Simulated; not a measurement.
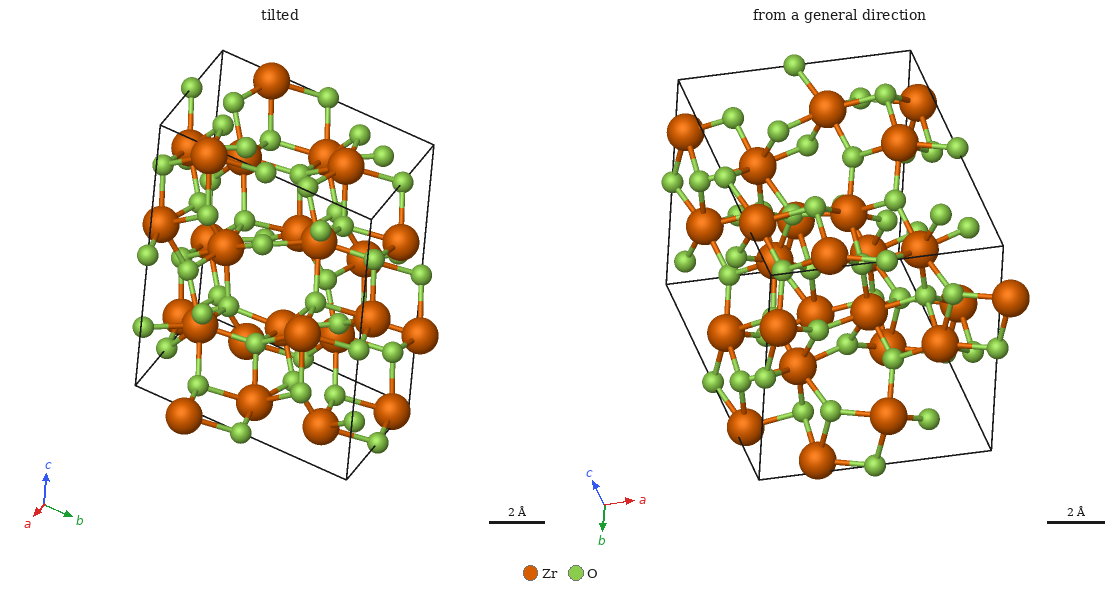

Shown here is a ball-and-stick view of the crystal, taken slightly off an axis and from a general direction. Atoms at the boundary of the supercell (the box) are drawn once for each face, edge or corner they touch. The host is ZrO$_{2}$, in a cell of 48 sites, and the cell carries a charge of +1.

> What imperfection does the supercell contain?

An oxygen vacancy. Around the empty site lie four Zr and four O at about 2.2 to 2.6 Å.

Computational set-up: DFT PBEsol, scalar-relativistic, plane waves, PAW, E_cut = 420 eV, the zone sampled with 2×2×2 points, Gaussian smearing of 0.01 eV, collinear spins.

> Is the defect spin-polarised?

Yes, a net moment of 1.0 μB per cell in this solution.

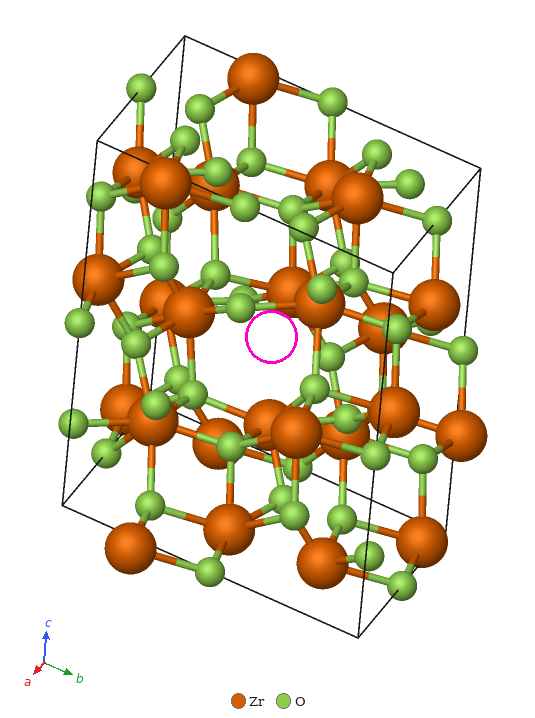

The same cell with a ring at the defect's site.

The atoms were relaxed in the host's cell with DFT PBEsol, scalar-relativistic, plane waves, PAW.

Cost: the PBEsol relaxation behind this (47 atoms in its input) took 6.5 min on 4 threads of Arm Neoverse V2, with a peak memory of 2.9 GiB. The machine was shared, and the program was a development build.
